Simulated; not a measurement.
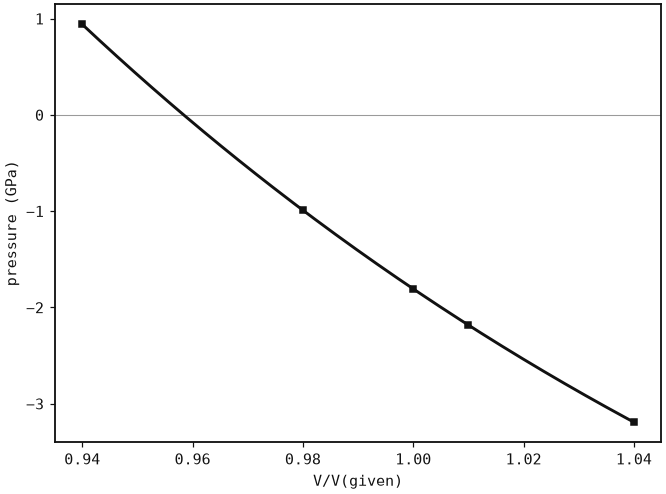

The figure shows the pressure against V/V(given).

Calculation: periodic Kohn-Sham DFT of a crystal at fixed atoms, scaled to the stated factor times the given cell; pressure positive in compression, energy less spherical unpolarised free atoms. Level: LDA.

For which of these solids was it computed?
A. ZrB₂, P6/mmm (No. 191), 10.2 Å³/atom
B. AgI, P6_3mc (No. 186), 34.1 Å³/atom
C. Mg₂Sn, Fm-3m (No. 225), 25.7 Å³/atom

C, Mg₂Sn: pressure from −3.193 GPa to 0.940 GPa. The others give: AgI, pressure from −3.653 GPa to −0.914 GPa; ZrB₂, pressure from −19.3 GPa to 3.1 GPa.

For AgI, limits of the calculation: field gradient without spin-orbit coupling on heavy atoms; no spin-orbit coupling on heavy atoms; the volumes run don't bracket the minimum of the energy, so any equilibrium value is extrapolated; the atomic fractions, and in a volume scan the shape, are frozen while scaling, which makes layered, chain and framework solids too stiff.

For Mg₂Sn, limits of the calculation: PAW files made with PBE.

For ZrB₂, limits of the calculation: no gap: field gradients move with the k mesh; the atomic fractions, and in a volume scan the shape, are frozen while scaling, which makes layered, chain and framework solids too stiff.

Timing: 13 timed runs behind this (inputs of 3 to 4 atoms) took 7.7 to 31 s of wall time each (median 10 s), on one thread of various Arm Neoverse and Intel Xeon processors. Launch command: `dft run input.yaml --threads 1 --pin off --max-ram 4096MiB --backend cpu --events-out ev --progress --plain --runs-dir out`. The hosts were shared, and the program was a development build.
